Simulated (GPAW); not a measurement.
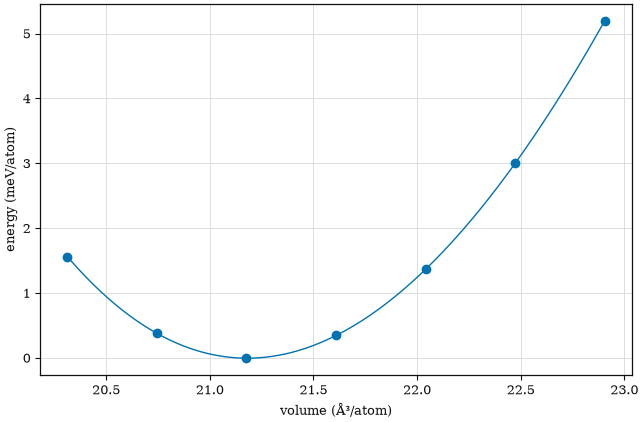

The plot gives the computed energy against volume for Li, space group Im-3m (No. 229).

Structure:
```
Li
1.0
    -1.75465    1.75465    1.75465
     1.75465   -1.75465    1.75465
     1.75465    1.75465   -1.75465
Li
1
Direct
  0.00000 0.00000 0.00000
```

How it was computed, with GPAW 26.7.0: PAW DFT in plane waves, on a grid or in atomic orbitals, no spin polarisation; energies at scaled volumes of the given cell, shape and fractions fixed, counted from the fit's minimum, third-order Birch-Murnaghan fit. Level: revPBE.

k mesh 11×11×11; occupations Fermi–Dirac; smearing width 0.05 eV; potentials GPAW PAW data sets (gpaw data 1.2.1); wave cutoff 800 eV; program settings basis pw.

This calculation gives: equilibrium volume 21.18 Å³/atom and bulk modulus 13.3 GPa.

Now the level changes from revPBE to TPSS. How do these quantities change?

The equilibrium volume falls from 21.18 to 20.58 Å³/atom (−2.8 %) and the bulk modulus rises from 13.3 to 14.3 GPa (+7.5 %).

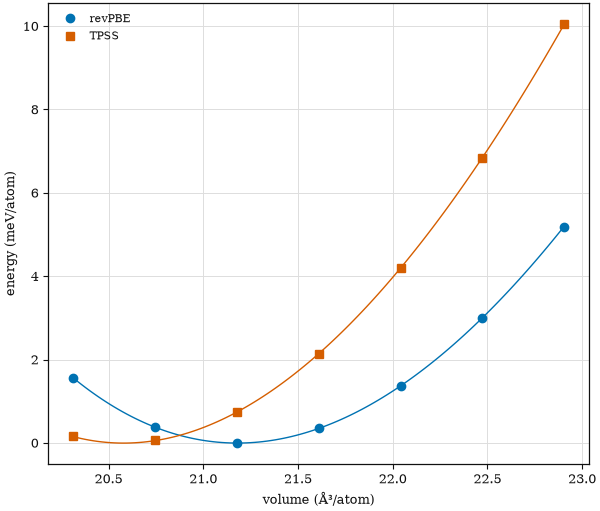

The two results together.

For TPSS, limits of the calculation: the fit and the printed pressures may not fully agree, or the minimum may lie near the end of the range.

V0 and the bulk modulus come from third-order Birch–Murnaghan fits.

Wall times: revPBE equation of state, 31 s; TPSS equation of state, 2.3 min. They ran on one thread of Arm Neoverse V1. The times give a sense of scale, and aren't a controlled comparison. The hosts were shared, so the times are rough.
